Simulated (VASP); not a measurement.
## Energy of ZrOs along an even scaling of the cell

System: ZrOs (2 atoms in the cell).
Method: Kohn-Sham DFT of a periodic cell, PBE, VASP PAW PBE potentials, recommended, no spin polarisation (VASP 6.6.1).

The 7 runs differ only in the geometry, by an even scaling of the cell at fixed fractional positions. The structure derives from an entry of the Crystallography Open Database.

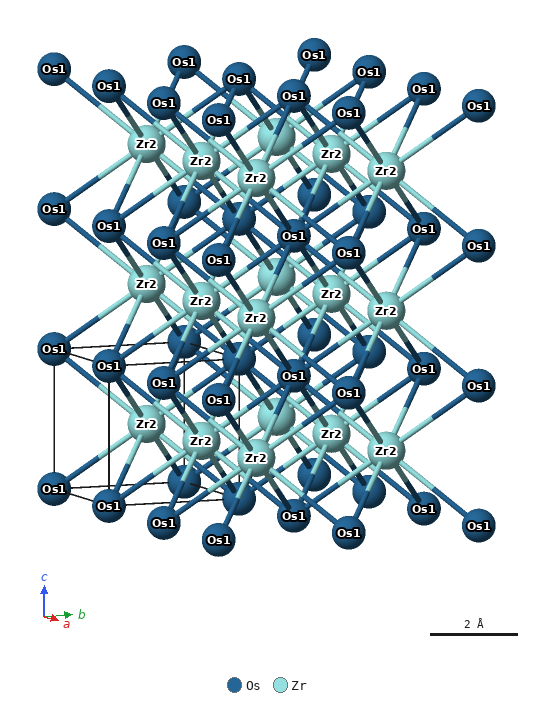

Figure 1. The structure of run 4 (ball-and-stick view of the cell of the calculation, repeated 3 × 2 × 3, seen slightly off an axis; atoms are numbered from 1 in the order of the input).

## INCAR of run 4
```
PREC = Accurate
ENCUT = 520
EDIFF = 1E-7
ISMEAR = -1
SIGMA = 0.05
LREAL = False
LASPH = True
NELM = 60
ALGO = Normal
ISIF = 2
LWAVE = False
LCHARG = False
GGA = PE
NBANDS = 17
```

## KPOINTS of run 4
```
regular mesh
0
Gamma
  8 8 8
```

## POSCAR of run 4
```
ZrOs
1.0
    3.2630000000      0.0000000000      0.0000000000
    0.0000000000      3.2630000000      0.0000000000
    0.0000000000      0.0000000000      3.2630000000
Os Zr
1 1
Direct
    0.0000000000      0.0000000000      0.0000000000
    0.5000000000      0.5000000000      0.5000000000
```

Command:
```bash
cat potpaw_PBE.64/Os/POTCAR potpaw_PBE.64/Zr_sv/POTCAR > POTCAR
mpirun -np 1 vasp_std > vasp.out
```

Run 3 has the same physical settings and fractional positions; its lattice vectors (Å) are:
```
   3.241100    0.000000    0.000000
   0.000000    3.241100    0.000000
   0.000000    0.000000    3.241100
```

## Results, with one run withheld

| run | volume per atom (Å³) | free energy per atom, from the lowest run given (meV) | pressure (GPa) |
| --- | --- | --- | --- |
| 1 | 16.329 | 75.05 | 19.05 |
| 2 | 16.676 | 39.75 | 13.38 |
| 3 | 17.023 | ? | ? |
| 4 | 17.371 | 3.20 | 3.54 |
| 5 | 17.718 | 0.00 | −0.74 |
| 6 | 18.066 | 5.67 | −4.63 |
| 7 | 18.413 | 19.36 | −8.14 |

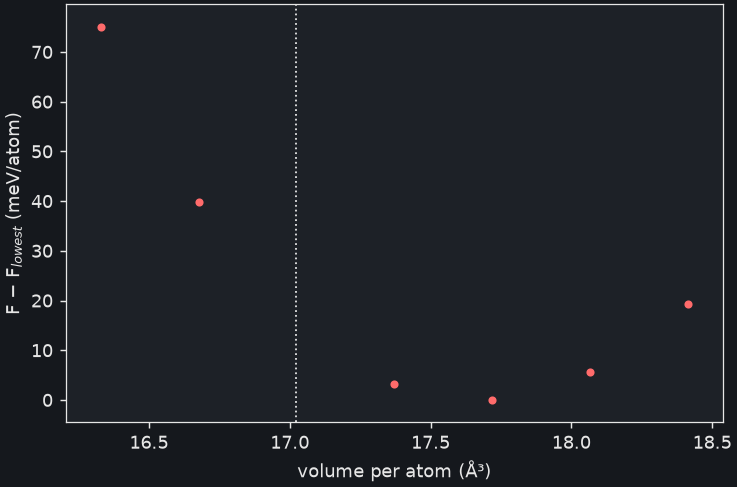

Figure 2. Free energy per atom of the runs given; the dotted line marks run 3.

Estimate the energy of run 3 from the others.

A cubic polynomial in V^(−2/3) (the Birch–Murnaghan form), fitted to the 6 runs given, misses them by at most 0.01 meV per atom. With x = V^(−2/3) − 0.14891 Å⁻², it reads F = 2.5247 + 3546.6 x + 1.1965e+06 x² − 9.94e+05 x³ (meV per atom). At run 3 it gives 16.16 meV per atom, and the run itself gives 16.14. The slope of the fit gives a pressure −dF/dV of 8.35 GPa there, and the run prints 8.24 GPa. The two needn't agree exactly: the fit is approximate, and the printed stress carries an error of its own. The fit has its minimum at 17.665 Å³ per atom, where V d²F/dV² gives 210 GPa: the bulk modulus at this level, since symmetry fixes the shape and the positions.

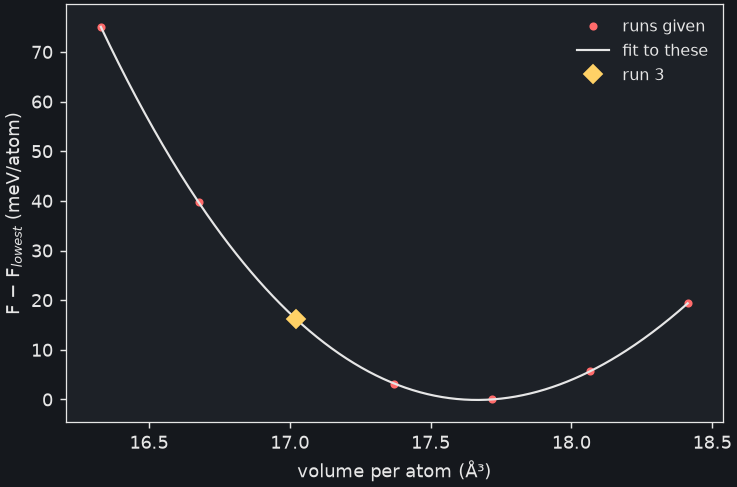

Figure 3. The fit and the withheld run.

## OSZICAR and lines of OUTCAR (run 3)
```
N       E                     dE             d eps       ncg     rms          rms(c)
DAV:   1     0.153422418216E+03    0.15342E+03   -0.10630E+04  1270   0.115E+03
DAV:   2    -0.121418426544E+02   -0.16556E+03   -0.15857E+03  1289   0.349E+02
DAV:   3    -0.213453555192E+02   -0.92035E+01   -0.89912E+01  1950   0.691E+01
DAV:   4    -0.217273533006E+02   -0.38200E+00   -0.38073E+00  1414   0.886E+00
DAV:   5    -0.217356765022E+02   -0.83232E-02   -0.83201E-02  1735   0.133E+00    0.200E+01
DAV:   6    -0.210484417287E+02    0.68723E+00   -0.91051E-01  1292   0.745E+00    0.852E+00
DAV:   7    -0.208790023013E+02    0.16944E+00   -0.58021E-01  1451   0.574E+00    0.189E+00
DAV:   8    -0.208601409393E+02    0.18861E-01   -0.11141E-01  1693   0.241E+00    0.816E-01
DAV:   9    -0.208599709279E+02    0.17001E-03   -0.11210E-02  1369   0.100E+00    0.650E-02
DAV:  10    -0.208600201912E+02   -0.49263E-04   -0.22049E-04  1543   0.127E-01    0.363E-02
DAV:  11    -0.208600330477E+02   -0.12856E-04   -0.21821E-05  1783   0.417E-02    0.656E-03
DAV:  12    -0.208600327700E+02    0.27767E-06   -0.89855E-07  1505   0.675E-03    0.173E-03
DAV:  13    -0.208600325586E+02    0.21145E-06   -0.61533E-08   799   0.227E-03    0.367E-04
DAV:  14    -0.208600325232E+02    0.35395E-07   -0.90629E-09   677   0.753E-04
   1 F= -.20860033E+02 E0= -.20856928E+02  d E =-.620883E-02
[... from OUTCAR:]
  free energy    TOTEN  =       -20.86003252 eV
  energy without entropy =      -20.85382370  energy(sigma->0) =      -20.85692811
 E-fermi :  10.2110     XC(G=0): -12.7505     alpha+bet :-17.1965
  free  energy   TOTEN  =       -20.8600325232 eV
  energy  without entropy=      -20.8538236958  energy(sigma->0) =      -20.85692811
```

Notes: Spin–orbit coupling is left out, which matters for Os.

Wall-clock times with 2 atoms in the input: PBE single point, 26 s; PBE equation of state (6 runs), 24 to 37 s each. They ran on one MPI rank of AMD EPYC 7R43 (Zen 3). The times give a sense of scale, and aren't a controlled comparison. The hosts were shared with other jobs.
